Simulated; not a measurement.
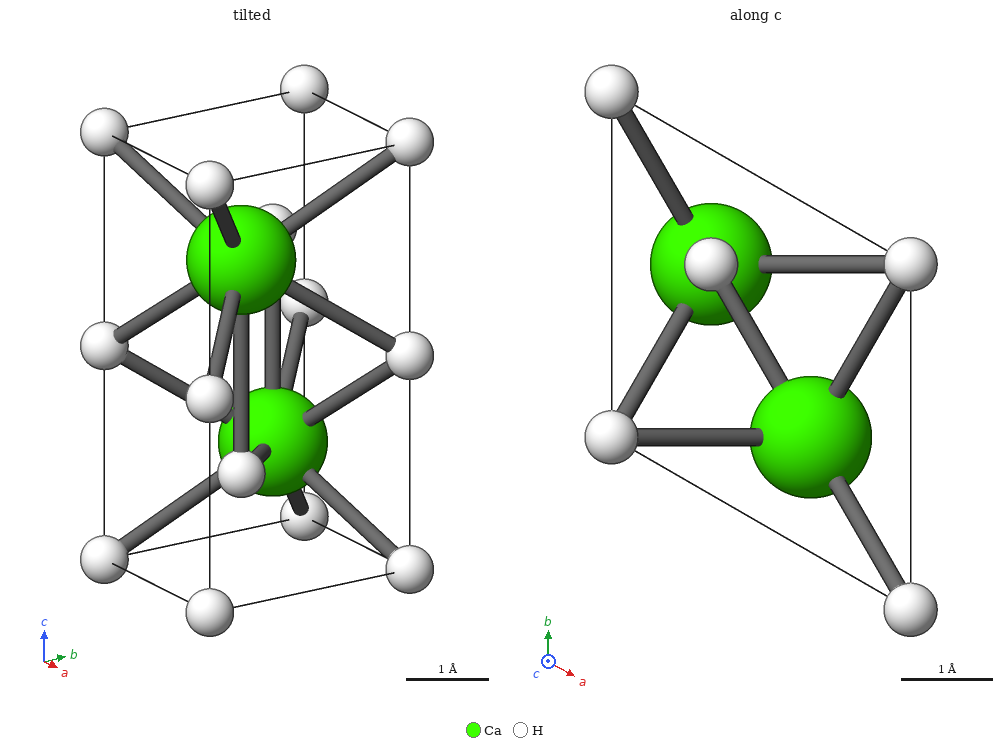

Structure drawing (ball-and-stick), viewed slightly off an axis and along the c axis. The lines enclose the unit cell; boundary atoms appear with their images.

CaH₂, a = 3.809 Å, b = 3.812 Å, c = 5.343 Å, α = 90.00°, β = 90.00°, γ = 119.97°. Within 0.01 Å the space group is P6_3/mmc (No. 194), primitive hexagonal: Ni₂In type. Its origin is a structure listed in the Materials Project. Earlier steps of the study may have refined or changed the cell and positions. The program was used for an electronic-structure calculation on it.

This one geometry was computed with an electronic-structure code (DFT, plane waves, PAW) at three levels of theory: LDA, PBE and r2SCAN.

**Which level gives the highest pressure at this volume, and what does that say about its equilibrium volume?**

Highest: PBE (0.0 GPa) and r2SCAN (-0.5 GPa), which points to the largest equilibrium volume. Lowest, with the smallest volume: LDA (-4.2 GPa). Levels within 0.5 GPa of each other can't be told apart.

**How does the band gap change with the level of theory?**

LDA: a gap of 0.26 eV, indirect; PBE: a gap of 0.65 eV, indirect; r2SCAN: a gap of 1.12 eV, indirect.

**Collect the results in a table.**

| level | cutoff (eV) | k-mesh of the run's cell | gap (eV) | pressure (GPa) |
| --- | --- | --- | --- | --- |
| LDA | 420 | 8×8×6 | 0.26 | -4.2 |
| PBE | 420 | 8×8×6 | 0.65 | 0.0 |
| r2SCAN | 500 | 8×8×6 | 1.12 | -0.5 |

Gaps are taken on the k-mesh, the band path or extra points of each run.

Wall time of the runs with 6 atoms in the input: LDA single point, 36 s; PBE single point, 37 s; r2SCAN single point, 64 s. They ran on one thread (processor not recorded). This isn't a like-for-like benchmark. The program was a development build.
